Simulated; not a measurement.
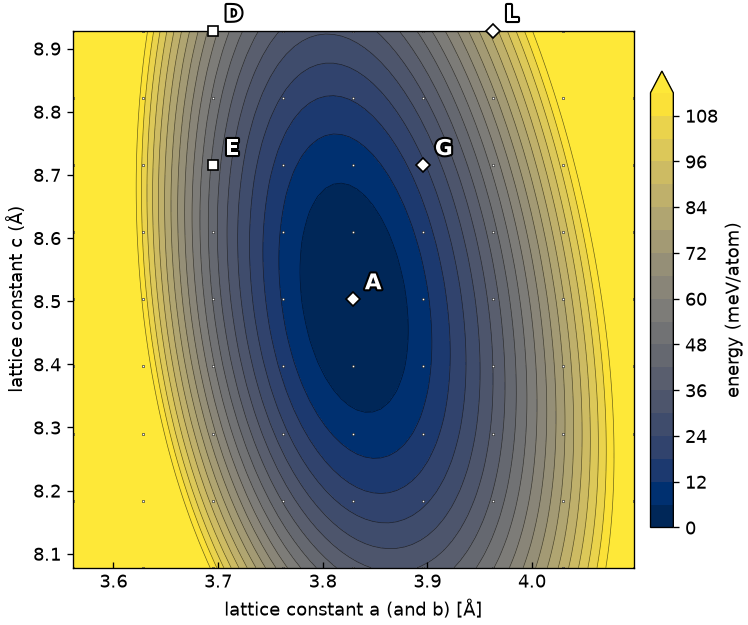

TaAl3 (I4/mmm, No. 139; 4 atoms in the cell). The energy is mapped over the lattice constants a and c of the conventional cell. Coordinates scanned: (1) lattice constant a (and b); (2) lattice constant c. Nothing is relaxed (symmetry fixes all fractional coordinates). The scan uses a 9 × 9 grid. Points are written as (first, second). Energies are in meV/atom, from the lowest grid point. Computed with DFT PBEsol, scalar-relativistic, plane waves, PAW. Settings: cutoff 420 eV, k-mesh 14×14×14, gaussian smearing 0.15 eV, no spin polarisation.

Drawn: filled contours, dots at the grid points, one colour for all values above the top of the scale, lettered points. Between grid points the surface is interpolated.

Q: What kind of point is each of A, E, G: minimum, saddle, maximum or slope?

A: A: minimum; E: on a slope; G: on a slope. (In these two coordinates alone; a stationary point may lie a little off the grid point.)

Q: Rank the lettered points by energy, lowest first.

A: A (0 meV/atom), G (23 meV/atom), E (47 meV/atom), D (63 meV/atom), L (87 meV/atom).

The run behind this (4 atoms in its input) took 8.4 min of wall time on 2 threads of Arm Neoverse V2. Command: `dft run input.yaml --threads 2 --pin off --max-ram 4096MiB --backend cpu --events-out ev --progress --plain --runs-dir out`. The host was shared, so the time is rough. The program was a development build.
